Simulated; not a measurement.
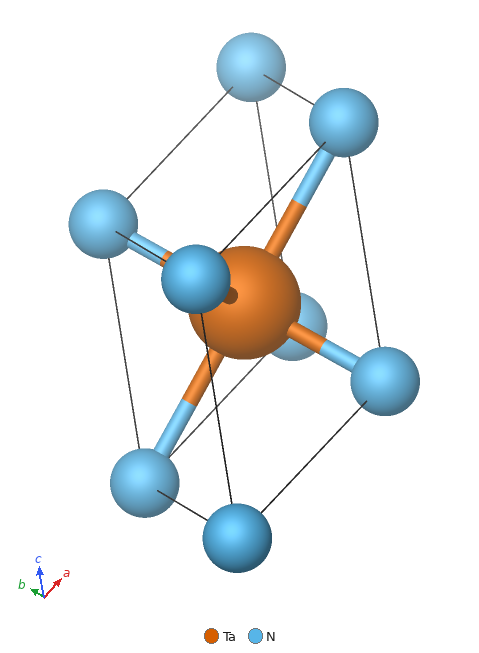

A ball-and-stick rendering, viewed slightly off an axis. The frame is the simulation cell; atoms at its boundary are shown with their periodic copies.

The input file of the run:
```yaml
crystal:
  lattice:
    - [0.0, 2.3969, 2.179]
    - [1.9611, 0.0, 2.179]
    - [1.9611, 2.3969, 0.0]
  atoms:
    - { symbol: Ta, position: [0.5, 0.5, 0.5] }
    - { symbol: "N", position: [0.0, 0.0, 0.0] }
basis:
  ecutwfc: 420
kpoints:
  mp_grid: { grid: [18, 18, 18] }
hamiltonian:
  xc: pbe
scf:
  occupations: { method: gaussian, width: 0.02 }
output:
  forces: true
  stress: true
  eigenvalues: true
```
Run as:
```sh
dft run input.yaml --threads 1 --pin off --max-ram 2560MiB --backend cpu --events-out ev --progress --plain --runs-dir out
```

The numbers come from an electronic-structure code, DFT PBE, scalar-relativistic, plane waves, PAW, using an energy cutoff of 420 eV, an 18×18×18 sampling of the Brillouin zone, Gaussian smearing of 0.02 eV, no spin polarisation.

Question: How large a gap does the method give, if there is one?

Answer: A metal: bands cross the Fermi level.

Question: What pressure does the calculation give for this cell?

Answer: The computed pressure is 46.6 GPa (compressed: it would expand). The stress isn't hydrostatic: its largest component is 129.0 GPa in size.

Provenance: a structure as deposited in the Crystallography Open Database. The cell was then strained or its atoms displaced on purpose. A calculation with the program used it as input.

At this level of theory the cell isn't at rest (compressed, at 47 GPa), so its distances can differ from those at equilibrium, the more so the softer the solid.

Run time: the PBE single point behind this (2 atoms in its input) took 35 s on one thread of Intel Xeon at 2.5 GHz (Skylake/Cascade Lake), with a peak memory of 0.52 GiB. The host was shared, and the program was a development build.
